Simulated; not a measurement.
# Rh (P6_3/mmc): equation of state

Aim: energy against volume of Rh in PBEsol, for its equilibrium volume and stiffness.

Program: an electronic-structure code. These are calculated values, not measurements. Logs are shortened: lines on timing, memory, paths and dates and some standing lists are left out, and cuts for length are marked.

## (1) The structure

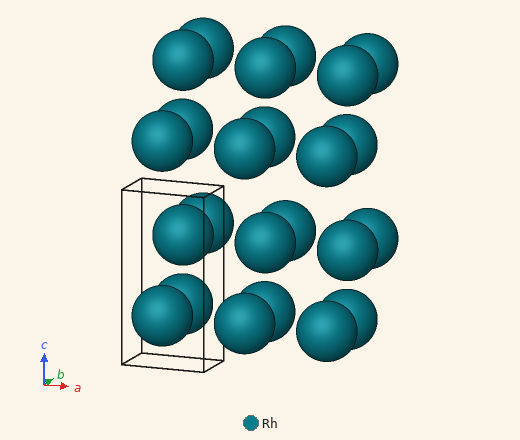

The structure, seen slightly off an axis (rhodium blue).

This isn't the form of Rh at room conditions, which is fcc.

## (2) Single point, PBEsol, 13.44 Å³/atom (volume scaled by 0.94)

input.yaml

```yaml
crystal:
  lattice:
    - [2.6752291329, 0.0, 0.0]
    - [-1.3376145665, 2.3168163901, 0.0]
    - [0.0, 0.0, 4.338086307]
  atoms:
    - { symbol: Rh, position: [0.3333333333, 0.6666666667, 0.25] }
    - { symbol: Rh, position: [0.6666666667, 0.3333333333, 0.75] }
hamiltonian:
  xc: pbesol
  pseudopotentials: { kind: paw }
kpoints:
  mp_grid: { grid: [11, 11, 6] }
scf:
  occupations: { method: fermi_dirac, width: 0.05 }
output:
  forces: true
  stress: true
  eigenvalues: true
```

Potentials or basis: built-in PAW.

On the command line:

```console
$ dft run input.yaml --threads 2 --pin off --max-ram 5632MiB --backend cpu --events-out ev --progress --plain --runs-dir out
```

The program printed:

```text
Warning: RAYON_NUM_THREADS=2 ignored (pool sized by the plan → 2); use --threads N
Engine: dft, aarch64-unknown-linux-gnu
Pseudopotentials: kind: paw
Pseudopotential: Rh, paw, valence charge 17, recommended cutoff 420 eV (normal), Rh.paw
Functional definition: PBEsol
  exchange = pbesol_x
  correlation = pbesol_c
Crystal: 2 atoms, lattice volume = 26.888 Å³
Basis set: ecut = 420 eV, 549 PW (Γ), exchange–correlation on 36×36×60 points (8 copies of the dense FFT grid, shifted against one another)
Bands: 21, of which v1, the nominal top of the filled ones, is band 17 counted from 1 (16 counted from 0)
Symmetry: 24 space group operations
Space group: P63/mmc (ITA 194), of the structure as read, at distance tolerance 3.0e-5 Å
k-points: 64 of 726
Non-local potential: Rh, projectors of the file, l = 0: 3, l = 1: 2, l = 2: 2, l = 3: 1
PAW form: soft (Blöchl's): semilocal exchange-correlation on the pseudo side does not see the compensation charge
PAW frozen core: Rh, regenerated for the run's functional, and the local potential with it (the file was generated under x = pbe(κ = 0.804, μ = 0.2195149727645171), c = pbe(β = 0.06672455060314922))
PAW one-centre angular grid: Rh, 590 points (default); XC on 64 Gauss nodes
Initial density: superposition of atomic densities (neutral atoms: chi_scale 0, normalization atom), corrected by the library's trained network
Initial wavefunctions: pseudopotential atomic-orbital guess
Functional: x = pbesol(κ = 0.804, μ = 0.12345679012345678), c = pbesol(β = 0.046)
SCF iter   1: F=—  HF=-12677.421547 eV  |F-HF|=—  |Δ(HF+E_count)|=         —  Δρ=1.32e-2  dr2=2.72e-2  ethr=1.77e-3  ⟨swp⟩=4.9  Hψ=5358  notcnv=0
preconditioner: auto → none  [metal: Δε(μ)=0.016 eV  Ē_g=7.795 eV  σ=0.050 eV  W_gap=0.08  n_scr=8 (ndim 8)  ℏωp=30.4 eV  f_vac=0.000  D(μ)=3.34/eV (n_scr^D=42)  sad-step TF]
SCF iter   2: F=—  HF=-12677.417766 eV  |F-HF|=—  |Δ(HF+E_count)|=   3.78e-3  Δρ=6.85e-3  dr2=7.34e-3  ethr=8.01e-5  ⟨swp⟩=2.3  Hψ=2342  notcnv=0
SCF iter   3: F=—  HF=-12677.415654 eV  |F-HF|=—  |Δ(HF+E_count)|=   2.11e-3  Δρ=4.40e-4  dr2=1.84e-5  ethr=2.16e-5  ⟨swp⟩=2.0  Hψ=1962  notcnv=0
SCF iter   4: F=—  HF=-12677.415666 eV  |F-HF|=—  |Δ(HF+E_count)|=   1.22e-5  Δρ=8.36e-5  dr2=4.60e-7  ethr=5.40e-8  ⟨swp⟩=2.3  Hψ=2175  notcnv=0
iter 5 did not close the SCF: its close was put off for the readings that it lacked (scf_convergence_deferred on its scf_iter line)
SCF iter   5: F=-12677.415666 eV  HF=-12677.415666 eV  |F-HF|=2.48e-8  |Δ(HF+E_count)|=   1.25e-8  Δρ=2.05e-5  dr2=4.04e-8  ethr=1.35e-9  ⟨swp⟩=2.5  Hψ=2535  notcnv=0
SCF iter   6: F=-12677.415666 eV  HF=-12677.415666 eV  |F-HF|=6.88e-10  |Δ(HF+E_count)|=   1.20e-8  Δρ=3.76e-6  dr2=1.33e-9  ethr=1.19e-10  ⟨swp⟩=1.9  Hψ=4708  notcnv=0
SCF 1 converged in 6 iterations: F = -12677.415666 eV  dr2 = 1.33e-9
SCF converged after 6 iterations
Free energy (F): -12677.415666 eV
Harris-Foulkes:  -12677.415666 eV  (|F-HF|=6.88e-10)
Internal energy: -12677.388471 eV  (E = F + TS)
E sigma→0 (E₀):  -12677.402069 eV
Entropy (-TS):   -0.027195 eV (-13.598 meV/atom)
Fermi energy:    22.989170 eV
--- Per-component energies (eV) ---
  E_band       = -155.192001
  E_kinetic    = 1148.080499
  E_local      = -3073.165606  (includes V_loc(G=0)·N_el)
  E_nonlocal   = 712.783333
  E_hartree    = 1078.595387
  E_xc         = -441.831688
  E_vxc        = -556.743578  (∫ρ·V_xc dr)
  E_paw        = -7047.719512  (= ΣΔE_a)
  E_vpaw       = -543.340158  (= ΣTr[D̂ρ^β])
  E_aug_tail   = 0.001601  (compensation charges beyond the density's cutoff)
  E_ewald      = -5054.684885
  E_core_change = 0.552399  (= ΣΔE_core)
  E_smearing   = -0.027195  (= −TS)
  E_closure    = -0.000000  (closes the sum)
  Σ components = -12677.415666   (vs F -12677.415666, Δ=0.00e0)
--- Forces (eV/Å), atoms counted from 1 ---
  atom   1  Rh     0.00000000    -0.00000000     0.00000000
  atom   2  Rh    -0.00000000     0.00000000     0.00000000
  max |Σ_I F_I| component: 4.63e-18 eV/Å
--- Stress (GPa, compression-positive) ---
        2.853015      -0.000000       0.000000
       -0.000000       2.853015       0.000000
        0.000000       0.000000       1.724522
  P = ⅓ Tr σ = 2.4769 GPa (24.769 kbar)
--- Band table (eV; the first three rows and the last of 64) ---
  k-point 0: bands = ["-55.9666", "-55.8374", "-24.2438", "-23.5364", "-23.5364", "-23.4318", "-23.4221", "-23.4221", "14.6731", "16.5392", "19.7378", "19.8279", "19.8279", "20.3723", "20.3723", "21.0249", "21.0249", "23.1435", "23.1435", "23.5801", "31.7545"]
  k-point 1: bands = ["-55.9580", "-55.8462", "-24.1912", "-23.5288", "-23.5288", "-23.4881", "-23.4298", "-23.4298", "14.9598", "16.6145", "19.6268", "19.7235", "19.7235", "20.2432", "20.2432", "21.3227", "21.3227", "22.6073", "23.1229", "23.1229", "33.0669"]
  k-point 2: bands = ["-55.9345", "-55.8700", "-24.0463", "-23.6405", "-23.5079", "-23.5079", "-23.4508", "-23.4508", "15.7213", "16.7406", "19.4228", "19.6351", "19.6351", "19.9643", "19.9643", "20.8409", "21.9356", "21.9356", "22.9617", "22.9617", "35.8062"]
  k-point 63: bands = ["-55.8121", "-55.8121", "-24.0819", "-24.0819", "-23.8705", "-23.8705", "-23.5772", "-23.5772", "17.7715", "17.7715", "18.6049", "18.6049", "19.7110", "19.7110", "21.1475", "21.1475", "23.2568", "23.2568", "29.9237", "29.9237", "32.8516"]
```

Wall time 1.5 s (2 threads of Arm Neoverse V2, shared host); peak memory 0.29 GiB.

Results:

| Quantity | Value |
| --- | --- |
| Free energy | -12677.4157 eV |
| Pressure | 2.5 GPa |
| Band gap on the k mesh | none (metal or under the smearing width) |

## (3) Single point, PBEsol, 13.73 Å³/atom (volume scaled by 0.96)

Changes to input.yaml since step 2:

```diff
@@ -2,5 +2,5 @@
   lattice:
-    - [2.6752291329, 0.0, 0.0]
-    - [-1.3376145665, 2.3168163901, 0.0]
-    - [0.0, 0.0, 4.338086307]
+    - [2.6940693954, 0.0, 0.0]
+    - [-1.3470346977, 2.3331325361, 0.0]
+    - [0.0, 0.0, 4.3686372171]
   atoms:
@@ -19 +19,5 @@
   eigenvalues: true
+  write_density: true
+  write_potential: true
+  elf: true
+  volumetric_format: npy
```

Potentials or basis: built-in PAW.

On the command line:

```console
$ dft run input.yaml --threads 2 --pin off --max-ram 5632MiB --backend cpu --events-out ev --progress --plain --runs-dir out
```

It took 1.3 s on 2 threads of Arm Neoverse V2, shared host; peak memory 0.29 GiB.

The run converged. Its results:

```yaml
Free_energy: -12677.4134 eV
Pressure: -3.6 GPa
Band_gap_on_the_k_mesh: none (metal or under the smearing width)
```

## (4) Single point, PBEsol, 14.02 Å³/atom (volume scaled by 0.98)

Changes to input.yaml since step 3:

```diff
@@ -2,5 +2,5 @@
   lattice:
-    - [2.6940693954, 0.0, 0.0]
-    - [-1.3470346977, 2.3331325361, 0.0]
-    - [0.0, 0.0, 4.3686372171]
+    - [2.7126497715, 0.0, 0.0]
+    - [-1.3563248858, 2.3492236138, 0.0]
+    - [0.0, 0.0, 4.3987667018]
   atoms:
@@ -19,5 +19 @@
   eigenvalues: true
-  write_density: true
-  write_potential: true
-  elf: true
-  volumetric_format: npy
```

On the command line:

```console
$ dft run input.yaml --threads 2 --pin off --max-ram 5632MiB --backend cpu --events-out ev --progress --plain --runs-dir out
```

Wall time 1.4 s (2 threads of Arm Neoverse V2, shared host); peak memory 0.3 GiB.

It converged, with:

| Item | Value |
| --- | --- |
| Free energy | -12677.3907 eV |
| Pressure | -9.0 GPa |
| Band gap on the k mesh | none (metal or under the smearing width) |

## (5) Single point, PBEsol, 14.30 Å³/atom

Changes to input.yaml since step 4:

```diff
@@ -2,5 +2,5 @@
   lattice:
-    - [2.7126497715, 0.0, 0.0]
-    - [-1.3563248858, 2.3492236138, 0.0]
-    - [0.0, 0.0, 4.3987667018]
+    - [2.7309790422, 0.0, 0.0]
+    - [-1.3654895211, 2.3650972278, 0.0]
+    - [0.0, 0.0, 4.428489]
   atoms:
```

On the command line:

```console
$ dft run input.yaml --threads 2 --pin off --max-ram 5632MiB --backend cpu --events-out ev --progress --plain --runs-dir out
```

It took 1.3 s on 2 threads of Arm Neoverse V2, shared host; peak memory 0.3 GiB.

Results (log left out):

- Free energy: -12677.3501 eV
- Pressure: -13.7 GPa
- Band gap on the k mesh: none (metal or under the smearing width)

## (6) Single point, PBEsol, 14.59 Å³/atom (volume scaled by 1.02)

Changes to input.yaml since step 5:

```diff
@@ -2,5 +2,5 @@
   lattice:
-    - [2.7309790422, 0.0, 0.0]
-    - [-1.3654895211, 2.3650972278, 0.0]
-    - [0.0, 0.0, 4.428489]
+    - [2.7490655232, 0.0, 0.0]
+    - [-1.3745327616, 2.3807605798, 0.0]
+    - [0.0, 0.0, 4.4578175964]
   atoms:
@@ -19 +19,5 @@
   eigenvalues: true
+  write_density: true
+  write_potential: true
+  elf: true
+  volumetric_format: npy
```

Potentials or basis: built-in PAW.

On the command line:

```console
$ dft run input.yaml --threads 2 --pin off --max-ram 5632MiB --backend cpu --events-out ev --progress --plain --runs-dir out
```

Run time: 1.4 s. Hardware: 2 threads of Arm Neoverse V2, shared host; peak memory 0.3 GiB.

Results (log left out):

| Item | Value |
| --- | --- |
| Free energy | -12677.2938 eV |
| Pressure | -17.8 GPa |
| Band gap on the k mesh | none (metal or under the smearing width) |

## (7) Single point, PBEsol, 14.87 Å³/atom (volume scaled by 1.04)

Changes to input.yaml since step 6:

```diff
@@ -2,5 +2,5 @@
   lattice:
-    - [2.7490655232, 0.0, 0.0]
-    - [-1.3745327616, 2.3807605798, 0.0]
-    - [0.0, 0.0, 4.4578175964]
+    - [2.7669170982, 0.0, 0.0]
+    - [-1.3834585491, 2.3962204973, 0.0]
+    - [0.0, 0.0, 4.4867652751]
   atoms:
@@ -19,5 +19 @@
   eigenvalues: true
-  write_density: true
-  write_potential: true
-  elf: true
-  volumetric_format: npy
```

Potentials or basis: built-in PAW.

On the command line:

```console
$ dft run input.yaml --threads 2 --pin off --max-ram 5632MiB --backend cpu --events-out ev --progress --plain --runs-dir out
```

The program printed:

```text
Warning: RAYON_NUM_THREADS=2 ignored (pool sized by the plan → 2); use --threads N
[... 6 set-up lines as earlier in the session ...]
Crystal: 2 atoms, lattice volume = 29.748 Å³
Basis set: ecut = 420 eV, 579 PW (Γ), exchange–correlation on 40×40×60 points (8 copies of the dense FFT grid, shifted against one another)
Bands: 21, of which v1, the nominal top of the filled ones, is band 17 counted from 1 (16 counted from 0)
[... 1 set-up line as earlier in the session ...]
Space group: P63/mmc (ITA 194), of the structure as read, at distance tolerance 3.1e-5 Å
k-points: 64 of 726
[... 7 set-up lines as earlier in the session ...]
SCF iter   1: F=—  HF=-12677.232226 eV  |F-HF|=—  |Δ(HF+E_count)|=         —  Δρ=1.30e-2  dr2=3.49e-2  ethr=1.77e-3  ⟨swp⟩=5.0  Hψ=5349  notcnv=0
[... 13 lines left out ...]
E sigma→0 (E₀):  -12677.207731 eV
Entropy (-TS):   -0.032113 eV (-16.057 meV/atom)
Fermi energy:    20.143344 eV
--- Per-component energies (eV) ---
  E_band       = -238.968362
  E_kinetic    = 1141.207514
  E_local      = -3319.533769  (includes V_loc(G=0)·N_el)
  E_nonlocal   = 713.076978
  E_hartree    = 1161.142662
  E_xc         = -438.892658
  E_vxc        = -552.811517  (∫ρ·V_xc dr)
  E_paw        = -7047.559885  (= ΣΔE_a)
  E_vpaw       = -543.196196  (= ΣTr[D̂ρ^β])
  E_aug_tail   = 0.001719  (compensation charges beyond the density's cutoff)
  E_ewald      = -4887.186635
  E_core_change = 0.552399  (= ΣΔE_core)
  E_smearing   = -0.032113  (= −TS)
  E_closure    = 0.000000  (closes the sum)
  Σ components = -12677.223788   (vs F -12677.223788, Δ=0.00e0)
--- Forces (eV/Å), atoms counted from 1 ---
  atom   1  Rh     0.00000000    -0.00000000     0.00000000
  atom   2  Rh     0.00000000     0.00000000     0.00000000
  max |Σ_I F_I| component: 1.39e-17 eV/Å
--- Stress (GPa, compression-positive) ---
      -20.875642      -0.000000      -0.000000
        0.000000     -20.875642       0.000000
       -0.000000       0.000000     -22.371923
  P = ⅓ Tr σ = -21.3744 GPa (-213.744 kbar)
--- Band table (eV; the first three rows and the last of 64) ---
  k-point 0: bands = ["-58.5047", "-58.4220", "-26.6615", "-26.1603", "-26.1603", "-26.0906", "-26.0783", "-26.0783", "12.5848", "14.5371", "17.3707", "17.4572", "17.4572", "17.9155", "17.9155", "18.4715", "18.4715", "20.2789", "20.2789", "20.8685", "27.9410"]
  k-point 1: bands = ["-58.4992", "-58.4275", "-26.6243", "-26.1549", "-26.1549", "-26.1299", "-26.0838", "-26.0838", "12.8456", "14.5922", "17.2765", "17.3661", "17.3661", "17.8064", "17.8064", "18.7257", "18.7257", "19.9276", "20.2569", "20.2569", "29.2363"]
  k-point 2: bands = ["-58.4841", "-58.4427", "-26.5218", "-26.2364", "-26.1399", "-26.1399", "-26.0989", "-26.0989", "13.5501", "14.6552", "17.0983", "17.2887", "17.2887", "17.5695", "17.5695", "18.2914", "19.2453", "19.2453", "20.1137", "20.1137", "31.9396"]
  k-point 63: bands = ["-58.4059", "-58.4059", "-26.5443", "-26.5443", "-26.3942", "-26.3942", "-26.1928", "-26.1928", "15.6656", "15.6656", "16.4021", "16.4021", "17.3335", "17.3335", "18.5893", "18.5893", "20.3711", "20.3711", "26.5010", "26.5010", "29.1046"]
```

It took 1.1 s on 2 threads of Arm Neoverse V2, shared host; peak memory 0.3 GiB.

What came out:

```yaml
Free_energy: -12677.2238 eV
Pressure: -21.4 GPa
Band_gap_on_the_k_mesh: none (metal or under the smearing width)
```

## (8) Single point, PBEsol, 15.16 Å³/atom (volume scaled by 1.06)

Changes to input.yaml since step 7:

```diff
@@ -2,5 +2,5 @@
   lattice:
-    - [2.7669170982, 0.0, 0.0]
-    - [-1.3834585491, 2.3962204973, 0.0]
-    - [0.0, 0.0, 4.4867652751]
+    - [2.7845412492, 0.0, 0.0]
+    - [-1.3922706246, 2.4114834597, 0.0]
+    - [0.0, 0.0, 4.5153441684]
   atoms:
```

On the command line:

```console
$ dft run input.yaml --threads 2 --pin off --max-ram 5632MiB --backend cpu --events-out ev --progress --plain --runs-dir out
```

It took 1.1 s on 2 threads of Arm Neoverse V2, shared host; peak memory 0.3 GiB.

Results (log left out):

```yaml
Free_energy: -12677.1417 eV
Pressure: -24.5 GPa
Band_gap_on_the_k_mesh: none (metal or under the smearing width)
```

## (9) Equation of state, PBEsol

Potentials or basis: built-in PAW.

No new run: the results of the series are fitted here.

Results:

- Equilibrium volume: 13.56 Å³/atom
- Bulk modulus at fixed shape and positions: 293 GPa
- Pressure derivative of the bulk modulus: 5.2

Energy against volume, from the lowest point:
| volume (Å³/atom) | energy (meV/atom) |
| --- | --- |
| 13.444 | 0.00 |
| 13.730 | 1.13 |
| 14.016 | 12.48 |
| 14.302 | 32.77 |
| 14.588 | 60.91 |
| 14.874 | 95.94 |
| 15.160 | 136.97 |

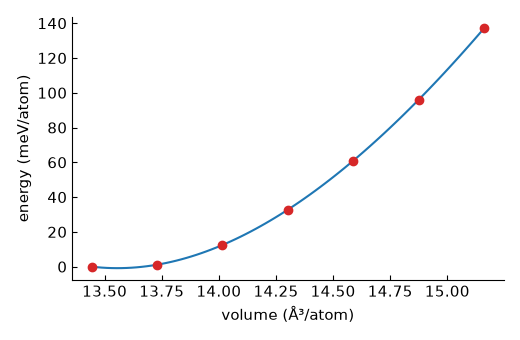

Energy against volume with the fitted curve.

Caveat: the cell was scaled at fixed shape and fractional positions, which overstates the stiffness of a crystal with free parameters, most of all of layers and chains.
